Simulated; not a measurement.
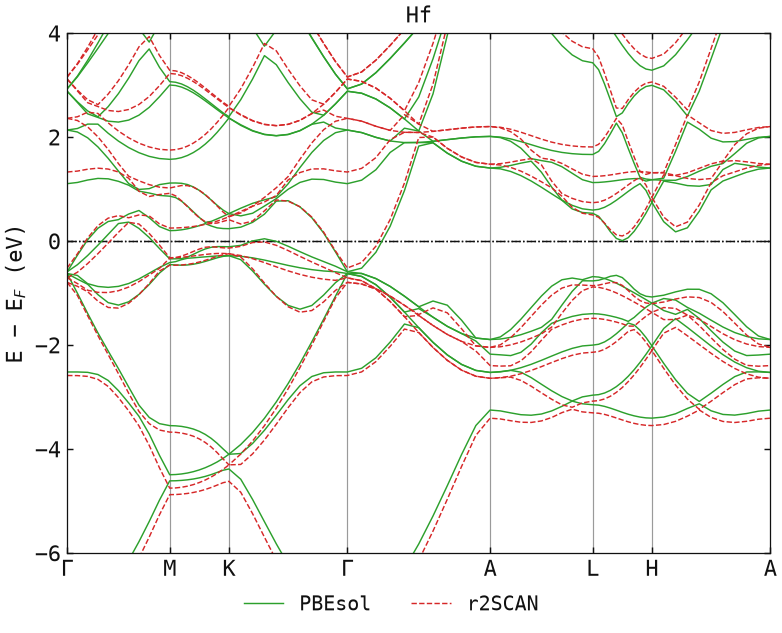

Band structures of Hf, space group P6/mmm (No. 191), 3 atoms in the cell (a = 4.962 Å, c = 3.086 Å (hexagonal axes)), by two methods on the same cell. Each is counted from its own Fermi level.

Question: What changes from one method to the other?

Answer: Both give a metal. Levels within 1 eV of the Fermi level differ by 0.08 eV on average and by 0.20 eV at most (between Γ and A). Filled levels 1 to 5 eV under it lie 0.14 eV higher on average in PBEsol than in r2SCAN.

Settings. PBEsol: all-electron LAPW, no spin polarisation, no spin-orbit coupling, 6×6×9 k mesh, Fermi-Dirac smearing of 0.05 eV. r2SCAN: all-electron LAPW, no spin polarisation, no spin-orbit coupling, 6×6×9 k mesh, Fermi-Dirac smearing of 0.05 eV.

Spin-orbit coupling is left out, which matters for Hf. This isn't the form of Hf at room conditions, which is hcp.

Wall time of the runs with 3 atoms in the input: PBEsol band structure, 34 s; r2SCAN band structure, 36 s. They ran on 2 threads of Intel Xeon Platinum 8488C (Sapphire Rapids). The times give a sense of scale, and aren't a controlled comparison. The hosts were shared, and the program was a development build.
